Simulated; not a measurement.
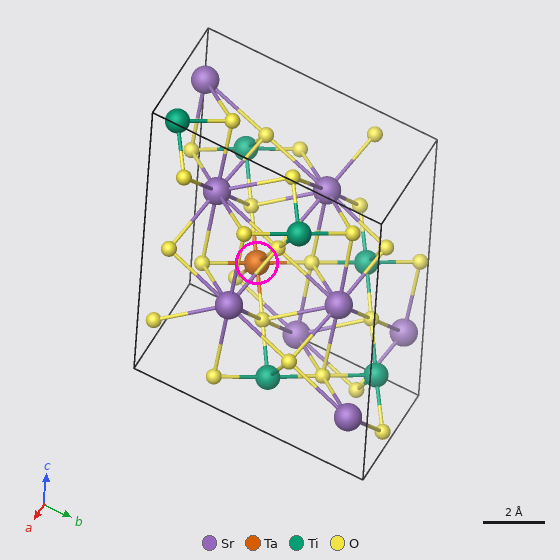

Drawn in the ball-and-stick manner and seen from a general direction. The edges of the supercell are marked. The host is SrTiO3, in a cell of 35 sites, and the cell is neutral. A ring marks the defect's site.

**What imperfection does the supercell contain?**

Tantalum on a titanium site (a substitutional impurity). It is bonded to six O in an octahedral arrangement at about 2.0 Å.

The atoms were relaxed in the host's cell with DFT PBEsol, scalar-relativistic, plane waves, PAW.

Run time: the PBEsol relaxation behind this (35 atoms in its input) took 1.8 min of wall time on 8 threads of Arm Neoverse V2, with a peak memory of 2.7 GiB. The machine was shared, and the program was a development build.
